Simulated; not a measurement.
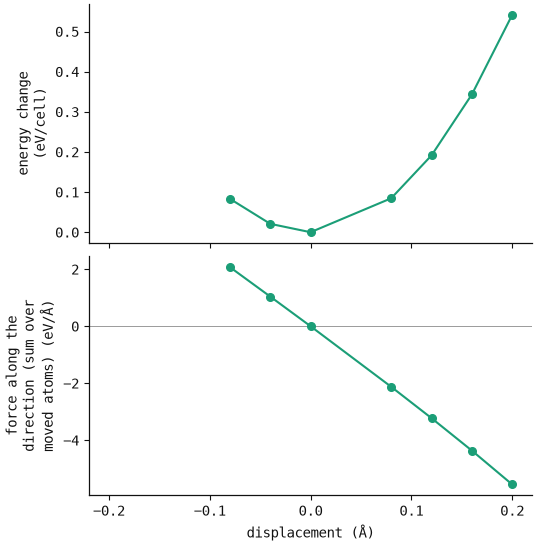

Plotted: energy change and force along the direction (sum over moved atoms) against displacement for MoS₂, space group P-6m2 (No. 187).

Structure:
```xyz
12
Lattice="6.2994 0.0000 0.0000 -3.1497 5.4555 0.0000 0.0000 0.0000 6.6475" Properties=species:S:1:pos:R:3 pbc="T T T"
Mo    1.5749    2.7277    0.0000
Mo    3.1497    0.0000    0.0000
Mo   -1.5749    2.7277    0.0000
Mo    0.0000    0.0000    0.0000
S     0.0000    1.8185    1.5666
S    -1.5749    4.5462    1.5666
S     3.1497    1.8185    1.5666
S     1.5749    4.5462    1.5666
S     0.0000    1.8185    5.0809
S    -1.5749    4.5462    5.0809
S     3.1497    1.8185    5.0809
S     1.5749    4.5462    5.0809
```

Method: one atom of a crystal moved along a line, all else fixed, by plane-wave density functional theory with PAW datasets, free energies less that of the undisturbed cell; scalar-relativistic. Level: PBE with D3(BJ), no spin polarisation.

| setting | value |
| --- | --- |
| wave cutoff | 420 eV |
| k mesh | 6×6×4 |
| occupations | Gaussian |
| smearing width | 0.05 eV |
| k shift | (0, 0, 0) (mesh steps) |
| start | relaxed |
| moved atom | 1 |
| direction | (−0.6561, −0.3788, 0.6527) (Cartesian unit vector) |

The points at displacement −0.20 Å, −0.16 Å and −0.12 Å are left out of the plot. What values does the calculation give there?

```tsv
displacement (Å)	energy change (eV/cell)	force along the direction (sum over moved atoms) (eV/Å)
-0.20	0.5166	5.1
-0.16	0.3312	4.1
-0.12	0.1867	3.1
```

Run times: 10 of the runs behind this (PBE+D3(BJ) single point; inputs of 12 atoms) needed 7.6 to 16 s of wall time each (median 15 s), on one thread of AMD EPYC 9R45 (Zen 5). Launch command: `dft run input.yaml --threads 1 --pin off --max-ram 2560MiB --backend cpu --events-out ev --progress --plain --runs-dir out`. The hosts were shared, so the times are rough. The program was a development build.
